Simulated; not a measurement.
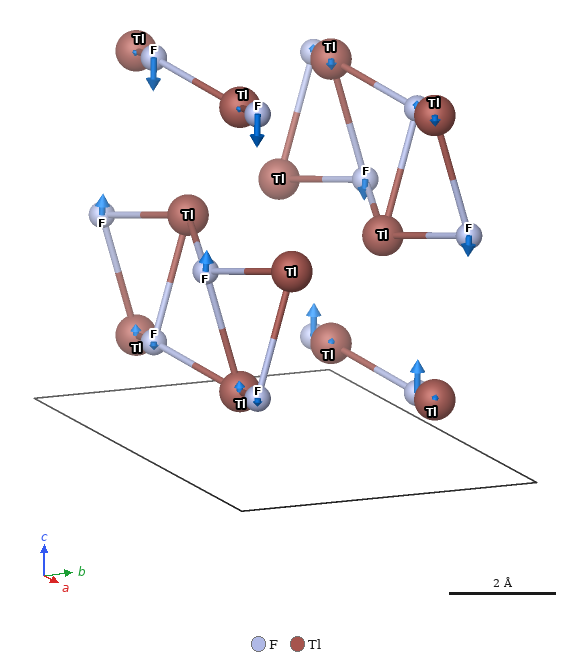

This is a relaxation of a slab of composition TlF (cut from the Pbcm phase). The starting structure is drawn; blue arrows show the displacements, at their true length.

Style: ball-and-stick. Shown: the 2 × 1 repeat of the cell, outlined in the plane, without the vacuum, slightly off an axis.

The slab is the (0 1 0) face of TlF.

Method: DFT PBEsol, scalar-relativistic, plane waves, PAW. (plane-wave cutoff 420 eV; k-point mesh 5 × 5 × 1; occupations gaussian; smearing width 0.05 eV; no spin polarisation; dipole correction; atoms relaxed in a fixed cell; force threshold 0.02 eV/Å; at most 60 steps)

Atoms of which element are displaced furthest, and by how much?

Fluorine: up to 0.65 Å, against 0.22 Å for thallium.

What did the optimiser do to the structure, and how much energy did it gain?

The largest moves relative to the layer's centre, 0.65 Å, are those of F atoms. Largest moves by element: F 0.65 Å, Tl 0.22 Å. The cell doesn't change. Near-neighbour distances that change, for instance: F–Tl 2.503 → 2.683 Å, F–Tl 2.503 → 2.623 Å, F–Tl 2.445 → 2.499 Å, F–Tl 2.445 → 2.392 Å. Over 9 accepted moves (10 points after the start) the energy falls by 0.132 eV per cell of the calculation. Largest force component: 0.28 eV/Å at the start, 0.016 eV/Å at the end. 1 step only repeated the SCF at the same geometry.

Time and hardware: the PBEsol relaxation behind this (12 atoms in its input) took 4.8 min on 2 threads of Arm Neoverse V2, with a peak memory of 1.1 GiB. Command: `dft run input.yaml --threads 2 --pin off --max-ram 5632MiB --backend cpu --events-out ev --progress --plain --runs-dir out`. The host was shared with other jobs. The program was a development build.
